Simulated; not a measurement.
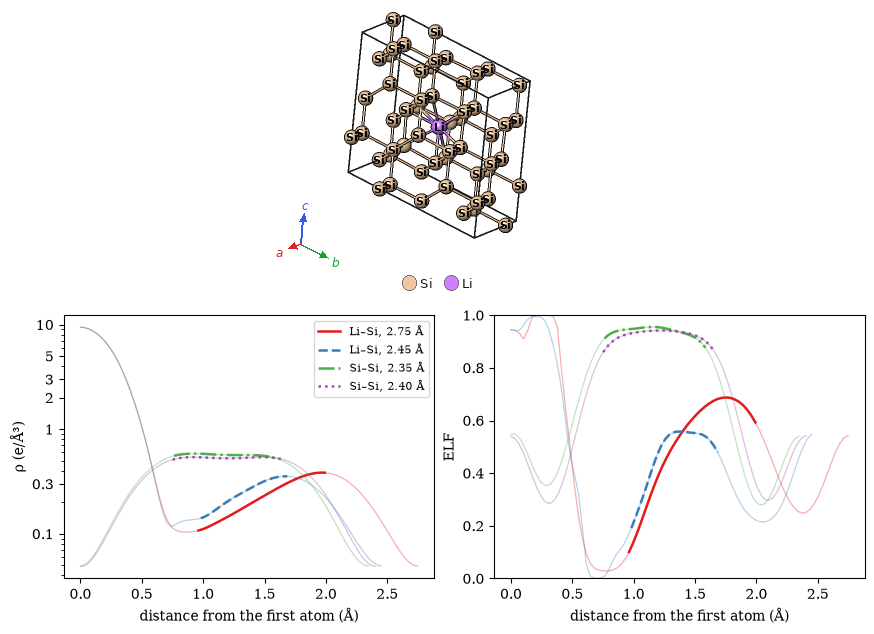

Figure 1: LiSi32 (cell with a defect). Valence electron density and electron localisation function along straight lines between neighbouring atoms. Thin, pale parts lie inside the atomic spheres. The structure is drawn too.

Spin-polarised.

Level of theory: DFT PBE, scalar-relativistic, plane waves, PAW.

Core electrons are frozen (PAW), and the valence fields are smoothed inside the atomic spheres.

### Compare the contacts.

Li–Si (2.75 Å): the density is about 0.19 e/Å³ at the midpoint; the ELF peaks at about 0.70 in the valence shell of Si, 1.0 Å from its nucleus, and is about 0.55 at the midpoint.
Li–Si (2.45 Å): the density is about 0.21 e/Å³ at the midpoint; the ELF peaks at about 0.55 in the valence shell of Si, 1.1 Å from its nucleus, and is about 0.50 at the midpoint.
Si–Si (2.35 Å): the density is about 0.57 e/Å³ at the midpoint; the ELF peaks at about 0.95 between the atoms.
Si–Si (2.40 Å): ρ is about 0.53 e/Å³ halfway; the ELF peaks at about 0.95 between the atoms.

A run of the PBE relaxation behind this (33 atoms in its input) took 2 min of wall time on 4 threads of Intel Xeon 6975P-C (Granite Rapids), with a peak memory of 1.8 GiB. The host was shared, and the program was a development build.
